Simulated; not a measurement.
**Ge: single-point calculation**

Ge (C2/m, 2 atoms in the cell), computed with DFT PBE, scalar-relativistic, plane waves, PAW, no spin polarisation.

The structure derives from an entry of the Crystallography Open Database. It belongs to a series of runs on one base structure; here: a random strain and shift of atoms, as far as a chosen symmetry allows. Figures and captions count atoms from 1; the log counts them from 0 in places.

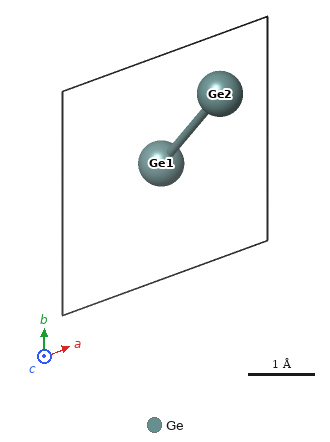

Figure 1. The structure (ball-and-stick view of the reduced cell, along the c axis; atoms are numbered from 1 in the order of the input). Near neighbours in the crystal (not all of them lie inside the picture): Ge has 2 Ge at 2.23 to 2.24 Å.

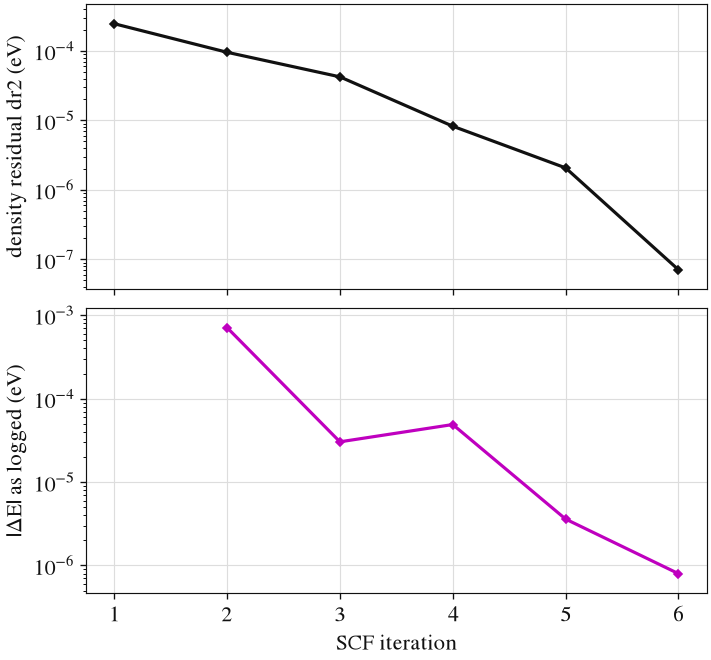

Figure 2. Convergence of the self-consistent field: density residual dr2 and size of the energy change against the SCF iteration. The residual falls at every step.

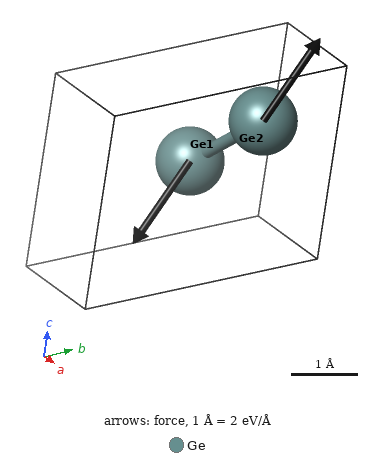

Figure 3. Forces on the atoms as black arrows (ball-and-stick view of the reduced cell, seen slightly off an axis; atoms are numbered from 1 in the order of the input). The largest act on Ge1, Ge2 (3.11 eV/Å). The geometry is not a stationary point of this energy.

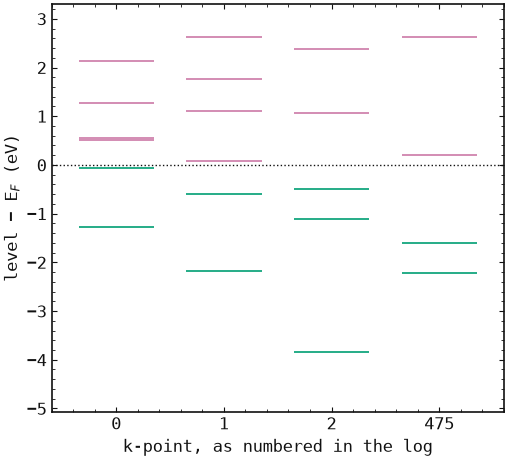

Figure 4. Kohn–Sham levels near the Fermi level (dotted) at the few k-points that the log prints; levels within 0.02 eV of each other stand side by side. The system is metallic on the full mesh.

The input and output of the run follow.

### Input
```yaml
crystal:
  lattice:
    - [-0.0563773861, 2.7621241788, 2.6969776057]
    - [2.7621241788, -0.0563773861, 2.6969776057]
    - [2.7053507649, 2.7053507649, 0.0003960278]
  atoms:
    - { symbol: Ge, position: [0.5176692936, 0.5176692936, 0.4829945016] }
    - { symbol: Ge, position: [0.7323307064, 0.7323307064, 0.7670054984] }
basis:
  ecutwfc: 420
kpoints:
  mp_grid: { grid: [12, 12, 12] }
hamiltonian:
  xc: pbe
scf:
  occupations: { method: gaussian, width: 0.1 }
output:
  forces: true
  stress: true
  eigenvalues: true
```

Launch command:
```bash
dft run input.yaml --threads 1 --pin off --max-ram 1331MiB --backend cpu --events-out ev --progress --plain --runs-dir out
```

### The program's output
```
Engine: dft, x86_64-unknown-linux-gnu
Pseudopotentials: kind: paw
Pseudopotential: Ge, paw, valence charge 14, recommended cutoff 420 eV (normal), Ge.paw
Functional definition: PBE
  parameter kappa = 0.804
  parameter beta = 0.06672455060314922
  exchange = pbe_x(kappa = kappa, mu = beta*pi^2/3)
  correlation = pbe_c(beta = beta)
Crystal: 2 atoms, lattice volume = 41.126 Å³
Basis set: ecut = 420 eV, 805 PW (Γ), exchange–correlation on 54×54×54 points (8 copies of the dense FFT grid, shifted against one another)
Bands: 18, of which v1, the nominal top of the filled ones, is band 14 counted from 1 (13 counted from 0)
Symmetry: 4 space group operations
Space group: C2/m (ITA 12), of the structure as read, at distance tolerance 3.5e-5 Å
k-points: 476 of 1728
Non-local potential: Ge, projectors of the file, l = 0: 2, l = 1: 2, l = 2: 3, l = 3: 1
PAW form: soft (Blöchl's): semilocal exchange-correlation on the pseudo side does not see the compensation charge
PAW one-centre angular grid: Ge, 590 points (default); XC on 64 Gauss nodes
Initial density: superposition of atomic densities (neutral atoms: chi_scale 0, normalization atom), corrected by the library's trained network
Initial wavefunctions: pseudopotential atomic-orbital guess
Functional: x = pbe(κ = 0.804, μ = 0.2195149727645171), c = pbe(β = 0.06672455060314922)
SCF iter   1: F=—  HF=-8589.354649 eV  |F-HF|=—  |Δ(HF+E_count)|=         —  Δρ=9.09e-4  dr2=2.46e-4  ethr=1.77e-3  ⟨swp⟩=5.7  Hψ=40799  notcnv=0
preconditioner: auto → Kerker (q_TF=auto, 2.559 Å⁻¹)  [metal: Δε(μ)=0.053 eV  Ē_g=23.948 eV  σ=0.100 eV  W_gap=0.29  n_scr=14 (ndim 8)  ℏωp=30.6 eV  f_vac=0.045  D(μ)=0.12/eV (n_scr^D=0)]
SCF iter   2: F=—  HF=-8589.353937 eV  |F-HF|=—  |Δ(HF+E_count)|=   7.12e-4  Δρ=8.52e-4  dr2=9.55e-5  ethr=8.80e-7  ⟨swp⟩=2.0  Hψ=18952  notcnv=0
SCF iter   3: F=—  HF=-8589.353906 eV  |F-HF|=—  |Δ(HF+E_count)|=   3.04e-5  Δρ=5.37e-4  dr2=4.23e-5  ethr=3.41e-7  ⟨swp⟩=2.0  Hψ=13327  notcnv=0
SCF iter   4: F=—  HF=-8589.353955 eV  |F-HF|=—  |Δ(HF+E_count)|=   4.90e-5  Δρ=1.57e-4  dr2=8.24e-6  ethr=1.51e-7  ⟨swp⟩=2.0  Hψ=15235  notcnv=0
SCF iter   5: F=—  HF=-8589.353959 eV  |F-HF|=—  |Δ(HF+E_count)|=   3.60e-6  Δρ=9.88e-5  dr2=2.07e-6  ethr=2.94e-8  ⟨swp⟩=2.0  Hψ=15231  notcnv=0
SCF iter   6: F=-8589.353958 eV  HF=-8589.353958 eV  |F-HF|=2.61e-8  |Δ(HF+E_count)|=   7.98e-7  Δρ=1.49e-5  dr2=7.08e-8  ethr=3.57e-10  ⟨swp⟩=3.1  Hψ=34733  notcnv=0
SCF 1 converged in 6 iterations: F = -8589.353958 eV  dr2 = 7.08e-8
  greatest PAW one-centre occupation: 0.998 electrons in one spin orbital (limit 2), on the Ge atom at site 1 (counted from 0), in its partial waves of l = 2
SCF converged after 6 iterations
Free energy (F): -8589.353958 eV
Harris-Foulkes:  -8589.353958 eV  (|F-HF|=2.61e-8)
Internal energy: -8589.353365 eV  (E = F + TS)
E sigma→0 (E₀):  -8589.353662 eV
Entropy (-TS):   -0.000593 eV (-0.296 meV/atom)
Fermi energy:    10.225060 eV
--- Per-component energies (eV) ---
  E_band       = -268.222600
  E_kinetic    = 226.585290
  E_local      = -4824.054426  (includes V_loc(G=0)·N_el)
  E_nonlocal   = 838.663205
  E_hartree    = 2124.516700
  E_xc         = -152.915419
  E_vxc        = -131.595759  (∫ρ·V_xc dr)
  E_paw        = -4040.277579  (= ΣΔE_a)
  E_vpaw       = -626.873496  (= ΣTr[D̂ρ^β])
  E_aug_tail   = 0.000613  (compensation charges beyond the density's cutoff)
  E_ewald      = -2761.871748
  E_smearing   = -0.000593  (= −TS)
  E_closure    = -0.000000  (closes the sum)
  Σ components = -8589.353958   (vs F -8589.353958, Δ=0.00e0)
--- Forces (eV/Å), atoms counted from 1 ---
  atom   1  Ge    -0.08562225    -0.08562225    -3.11247081
  atom   2  Ge     0.08562225     0.08562225     3.11247081
  max |Σ_I F_I| component: 1.39e-17 eV/Å
--- Stress (GPa, compression-positive) ---
       16.131736      15.189591       0.277311
       15.189591      16.131736       0.277311
        0.277311       0.277311      14.329775
  P = ⅓ Tr σ = 15.5311 GPa (155.311 kbar)
--- Band table (eV; the first three rows and the last of 476) ---
  k-point 0: bands = ["-15.2105", "-15.1850", "-15.1169", "-15.0901", "-15.0536", "-14.8646", "-14.8005", "-14.7893", "-14.7852", "-14.7714", "-3.7167", "8.9457", "10.1577", "10.7377", "10.7779", "11.5050", "12.3630", "13.5773"]
  k-point 1: bands = ["-15.2205", "-15.1887", "-15.1198", "-15.0778", "-15.0474", "-14.8682", "-14.8242", "-14.7853", "-14.7703", "-14.7625", "-3.6185", "8.0392", "9.6380", "10.3013", "11.3393", "11.9846", "12.8600", "13.7218"]
  k-point 2: bands = ["-15.2408", "-15.1987", "-15.1241", "-15.0523", "-15.0348", "-14.8756", "-14.8495", "-14.7782", "-14.7685", "-14.7352", "-3.3256", "6.3840", "9.1098", "9.7232", "11.2931", "12.6129", "13.8390", "14.6083"]
  k-point 475: bands = ["-15.2726", "-15.2561", "-15.1145", "-15.0347", "-15.0022", "-14.8827", "-14.8678", "-14.7755", "-14.7352", "-14.6881", "-0.9942", "1.1637", "8.0012", "8.6258", "10.4223", "12.8509", "14.7535", "17.1198"]
```

### Summary

| quantity | value |
| --- | --- |
| outcome | converged |
| space group (tolerance 0.01 Å) | C2/m (12) |
| electrons treated | 28 |
| free energy | −8589.3540 eV |
| Fermi energy | 10.225 eV |
| gap on the k-point mesh | none (metallic) |
| pressure | 15.53 GPa |
| largest force (length of the vector) | 3.115 eV/Å |
| hardware | 1 thread of an x86-64 CPU, shared host |
| wall time | 8.2 s |
| peak memory | 0.72 GiB |

### Notes

The cell is under a pressure of 15.5 GPa at this level, so it is not at its volume of zero pressure.
